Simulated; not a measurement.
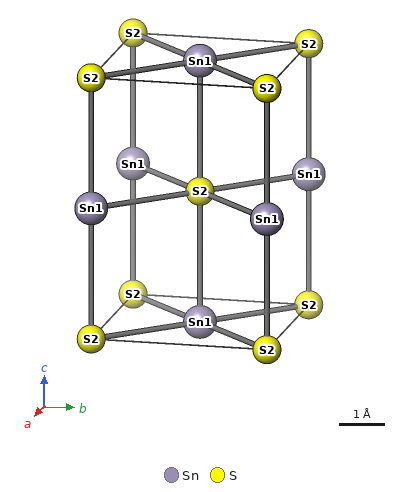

The structure as given in the input (ball-and-stick view of the cell 2 times as large as that of the calculation, set on its symmetry axes, seen slightly off an axis; atoms are numbered from 1 in the order of the input). Near neighbours in the crystal (not all of them lie inside the picture): Sn has 6 S at 2.89 to 3.05 Å; S has 6 Sn at 2.89 to 3.05 Å.

**SnS: a changed input and its effect**

System: SnS (I4/mmm, 2 atoms in the cell).
Method of the first run: DFT, PBE, plane waves, PAW, no spin polarisation.

The structure derives from an entry of the Crystallography Open Database. The geometry comes from this level: r2scan-rvv10 (a point of a series of strains). Text and figures count atoms from 1; the logs count them from 0 in places.

**Input, the first run**
```yaml
crystal:
  lattice:
    - [0.0, 2.8884283289, 2.8884283289]
    - [3.0545129578, 0.0, 2.8884283289]
    - [3.0545129578, 2.8884283289, 0.0]
  atoms:
    - { symbol: Sn, position: [0.5, 0.5, 0.5] }
    - { symbol: S, position: [0.0, 0.0, 0.0] }
kpoints:
  mp_grid: { grid: [8, 8, 8] }
  band_path:
    path:
      - [0.0, 0.0, 0.0]
      - [0.5, 0.0, 0.5]
      - [0.625, 0.25, 0.625]
      - [0.375, 0.375, 0.75]
      - [0.5, 0.5, 0.5]
      - [0.5, 0.25, 0.75]
      - [0.5, 0.475, 0.525]
      - [-0.000488, -0.053223, 0.476318]
      - [-0.052734, -0.044759, 0.478353]
    npoints: 1
hamiltonian:
  xc: pbe
scf:
  occupations: { method: fermi_dirac, width: 0.02 }
  n_extra_bands: 4
output:
  forces: true
  stress: true
  eigenvalues: true
```

Command:
```bash
dft run input.yaml --threads 4 --pin off --max-ram 4608MiB --backend cpu --events-out ev --progress --plain --runs-dir out
```

Hardware: 4 threads of Arm Neoverse V1, 24 GiB of memory available, shared host.

**Output, shortened to warnings, some set-up lines, iterations and results (the first run)**
```
Basis set: ecut = 420 eV, 959 PW (Γ), exchange–correlation on 60×60×60 points (8 copies of the dense FFT grid, shifted against one another)
Symmetry: 16 space group operations
k-points: 59 of 512
Initial density: superposition of atomic densities (neutral atoms: chi_scale 0, normalization atom), corrected by the library's trained network
[...]
SCF iter   1: F=—  HF=-6927.068139 eV  |F-HF|=—  |Δ(HF+E_count)|=         —  Δρ=7.88e-4  dr2=4.22e-4  ethr=1.77e-3  ⟨swp⟩=6.3  Hψ=4965  notcnv=0
SCF iter   2: F=—  HF=-6927.066760 eV  |F-HF|=—  |Δ(HF+E_count)|=   1.38e-3  Δρ=5.13e-4  dr2=1.52e-4  ethr=2.11e-6  ⟨swp⟩=2.6  Hψ=2010  notcnv=0
SCF iter   3: F=—  HF=-6927.066748 eV  |F-HF|=—  |Δ(HF+E_count)|=   1.28e-5  Δρ=1.77e-4  dr2=1.86e-5  ethr=7.59e-7  ⟨swp⟩=2.2  Hψ=1357  notcnv=0
SCF iter   4: F=—  HF=-6927.066759 eV  |F-HF|=—  |Δ(HF+E_count)|=   1.18e-5  Δρ=5.66e-5  dr2=1.49e-6  ethr=9.31e-8  ⟨swp⟩=2.0  Hψ=1064  notcnv=0
SCF iter   5: F=-6927.066759 eV  HF=-6927.066759 eV  |F-HF|=4.69e-8  |Δ(HF+E_count)|=   7.93e-7  Δρ=9.24e-6  dr2=4.35e-8  ethr=7.43e-9  ⟨swp⟩=2.0  Hψ=1358  notcnv=0
SCF iter   6: F=-6927.066759 eV  HF=-6927.066759 eV  |F-HF|=1.16e-9  |Δ(HF+E_count)|=   2.09e-8  Δρ=1.55e-6  dr2=1.23e-9  ethr=2.18e-10  ⟨swp⟩=2.5  Hψ=2810  notcnv=0
SCF 1 converged in 6 iterations: F = -6927.066759 eV  dr2 = 1.23e-9
NSCF: frozen V_eff on 9 k-points
SCF converged after 6 iterations
Free energy (F): -6927.066759 eV
Harris-Foulkes:  -6927.066759 eV  (|F-HF|=1.16e-9)
Internal energy: -6927.066759 eV  (E = F + TS)
E sigma→0 (E₀):  -6927.066759 eV
Entropy (-TS):   -0.000000 eV (-0.000 meV/atom)
Fermi energy:    8.334740 eV
--- Per-component energies (eV) ---
  E_band       = -111.544399
  E_kinetic    = 290.096446
  E_local      = -1092.306297  (includes V_loc(G=0)·N_el)
  E_nonlocal   = -4.460281
  E_hartree    = 615.934034
  E_xc         = -480.106409
  E_vxc        = -183.498603  (∫ρ·V_xc dr)
  E_paw        = -4732.308795  (= ΣΔE_a)
  E_vpaw       = -353.242216  (= ΣTr[D̂ρ^β])
  E_aug_tail   = 0.000001  (compensation charges beyond the density's cutoff)
  E_ewald      = -1523.915457
  E_smearing   = -0.000000  (= −TS)
  E_closure    = -0.000000  (closes the sum)
  Σ components = -6927.066759   (vs F -6927.066759, Δ=0.00e0)
--- Forces (eV/Å), atoms counted from 1 ---
  atom   1  Sn     0.00000000     0.00000000    -0.00000000
  atom   2  S      0.00000000     0.00000000    -0.00000000
  max |Σ_I F_I| component: 1.27e-29 eV/Å
--- Stress (GPa, compression-positive) ---
       -4.122232       0.000000       0.000000
        0.000000       1.049910       0.000000
        0.000000       0.000000       1.049910
  P = ⅓ Tr σ = -0.6741 GPa (-6.741 kbar)
```

For the second run the input was changed thus:
```diff
-  xc: pbe
+  xc: r2scan
+  write_density: true
+  write_potential: true
+  elf: true
+  volumetric_format: npy
```

How does the second run compare with the first run?

The total energies belong to different methods, so their difference says nothing on which is more stable or more accurate. The pressure goes from −0.67 to −1.77 GPa. The functional changes from PBE to r2SCAN. The SCF takes 7 iterations against 6. The default cutoff goes from 420 to 500 eV with the change. The plane waves at Γ go from 959 to 1307.

**Output, shortened to warnings, some set-up lines, iterations and results (the second run)**
```
Basis set: ecut = 500 eV, 1307 PW (Γ), exchange–correlation on 120×128×128 points (64 copies of the dense FFT grid, shifted against one another)
Symmetry: 16 space group operations
k-points: 59 of 512
Initial density: superposition of atomic densities (neutral atoms: chi_scale 0, normalization atom), corrected by the library's trained network
[...]
SCF iter   1: F=—  HF=-6945.186809 eV  |F-HF|=—  |Δ(HF+E_count)|=         —  Δρ=4.63e-3  dr2=6.41e-3  dr2_τ=1.67e-3  ethr=1.77e-3  ⟨swp⟩=6.2  Hψ=5051  notcnv=0
SCF iter   2: F=—  HF=-6945.196270 eV  |F-HF|=—  |Δ(HF+E_count)|=   9.46e-3  Δρ=2.02e-3  dr2=1.64e-3  dr2_τ=3.37e-5  ethr=3.21e-5  ⟨swp⟩=2.5  Hψ=2153  notcnv=0
SCF iter   3: F=—  HF=-6945.196460 eV  |F-HF|=—  |Δ(HF+E_count)|=   1.90e-4  Δρ=8.49e-4  dr2=5.90e-4  dr2_τ=2.23e-5  ethr=8.20e-6  ⟨swp⟩=2.1  Hψ=1316  notcnv=0
SCF iter   4: F=—  HF=-6945.196258 eV  |F-HF|=—  |Δ(HF+E_count)|=   2.02e-4  Δρ=1.13e-4  dr2=6.03e-6  dr2_τ=1.47e-6  ethr=2.95e-6  ⟨swp⟩=2.9  Hψ=1391  notcnv=0
SCF iter   5: F=—  HF=-6945.196257 eV  |F-HF|=—  |Δ(HF+E_count)|=   8.10e-7  Δρ=2.72e-5  dr2=6.15e-7  dr2_τ=2.45e-8  ethr=3.01e-8  ⟨swp⟩=2.1  Hψ=1405  notcnv=0
SCF iter   6: F=—  HF=-6945.196257 eV  |F-HF|=—  |Δ(HF+E_count)|=   3.78e-8  Δρ=1.18e-5  dr2=1.03e-7  dr2_τ=2.96e-9  ethr=5.00e-10  ⟨swp⟩=11.0  Hψ=6397  notcnv=0
SCF iter   7: F=-6945.196257 eV  HF=-6945.196257 eV  |F-HF|=6.32e-9  |Δ(HF+E_count)|=   9.51e-9  Δρ=3.82e-6  dr2=1.08e-8  dr2_τ=1.01e-10  ethr=5.00e-10  ⟨swp⟩=7.9  Hψ=4415  …
SCF 1 converged in 7 iterations: F = -6945.196257 eV  dr2 = 1.08e-8
NSCF: frozen V_eff on 9 k-points
SCF converged after 7 iterations
Free energy (F): -6945.196257 eV
Harris-Foulkes:  -6945.196257 eV  (|F-HF|=6.32e-9)
Internal energy: -6945.196257 eV  (E = F + TS)
E sigma→0 (E₀):  -6945.196257 eV
Entropy (-TS):   -0.000000 eV (-0.000 meV/atom)
Fermi energy:    8.412004 eV
--- Per-component energies (eV) ---
  E_band       = -123.630387
  E_kinetic    = 289.564778
  E_local      = -1092.013413  (includes V_loc(G=0)·N_el)
  E_nonlocal   = -5.246486
  E_hartree    = 616.608296
  E_xc         = -467.050627
  E_vxc        = -199.185256  (∫ρ·V_xc dr)
  E_paw        = -4763.768901  (= ΣΔE_a)
  E_vpaw       = -360.964667  (= ΣTr[D̂ρ^β])
  E_aug_tail   = 0.000001  (compensation charges beyond the density's cutoff)
  E_vtau       = 10.996405  (kinetic-family band-sum trace: ∫τ·v_τ [+ j·A + Jᵃ·Aᵃ] dr)
  E_ewald      = -1523.915457
  E_core_change = 0.625553  (= ΣΔE_core)
  E_smearing   = -0.000000  (= −TS)
  E_closure    = 0.000000  (closes the sum)
  Σ components = -6945.196257   (vs F -6945.196257, Δ=0.00e0)
--- Forces (eV/Å), atoms counted from 1 ---
  atom   1  Sn     0.00000000     0.00000000    -0.00000000
  atom   2  S      0.00000000    -0.00000000    -0.00000000
  max |Σ_I F_I| component: 6.51e-30 eV/Å
--- Stress (GPa, compression-positive) ---
       -5.240955       0.000000       0.000000
        0.000000      -0.036003       0.000000
        0.000000      -0.000000      -0.036003
  P = ⅓ Tr σ = -1.7710 GPa (-17.710 kbar)
```

**The two runs side by side**

| quantity | the first run | the second run |
| --- | --- | --- |
| outcome | converged | converged |
| free energy per atom (eV) | −3463.5334 | −3472.5981 |
| pressure (GPa) | −0.67 | −1.77 |
| largest force (eV/Å) | 0.000 | 0.000 |
| SCF iterations | 6 | 7 |
| irreducible k-points | 59 | 59 |
| plane waves at Γ | 959 | 1307 |
| wall time (shared host) | 0.94 s | 3 s |
